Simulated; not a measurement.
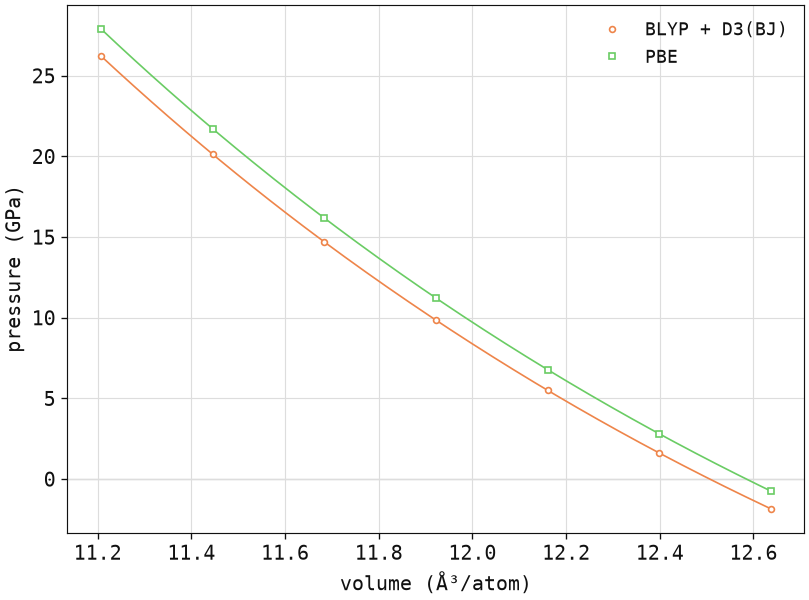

The figure shows the pressure against volume, with one curve for each functional, for SnO₂ (space group P4_2/mnm).

How it was computed, with an electronic-structure code: plane-wave DFT, no spin polarisation; energies at scaled volumes of the given cell, shape and fractions fixed, counted from the fit's minimum, third-order Birch-Murnaghan fit. All runs: no spin polarisation.

```tsv
setting	value
k mesh	6×6×8
occupations	Fermi–Dirac
smearing width	0.05 eV
```

Settings that differ: BLYP + D3(BJ): density cutoff 1680 eV, wave cutoff 420 eV, potentials built-in PAW; PBE: density cutoff 4960 eV, wave cutoff 1240 eV, potentials NC.

Question: Order the curves by fitted equilibrium volume, smallest first.

Answer: BLYP + D3(BJ) 12.506, PBE 12.585 Å³/atom.

Question: For BLYP + D3(BJ): what does the pressure do across the range?

Answer: It falls from 26.23 GPa at volume 11.21 Å³/atom to −1.85 GPa at 12.64 Å³/atom, and changes sign near 12.51 Å³/atom.

Question: For PBE: how does the pressure vary with volume?

Answer: It falls from 27.91 GPa at volume 11.21 Å³/atom to −0.75 GPa at 12.64 Å³/atom, and changes sign near 12.59 Å³/atom.

Keep in mind: the functional was run on potentials made for another functional (BLYP + D3(BJ)); the atomic fractions, and in a volume scan the shape, are frozen while scaling, which makes layered, chain and framework solids too stiff.

Wall time of the runs with 6 atoms in the input: BLYP+D3(BJ) single point (7 runs), 3.1 to 4.3 s each; PBE single point (7 runs), 23 to 31 s each; BLYP+D3(BJ) equation of state, 26 s; PBE equation of state, 3 min. They ran on 2 threads of Arm Neoverse V1. This isn't a like-for-like benchmark. The hosts were shared, so the times are rough. The program was a development build.
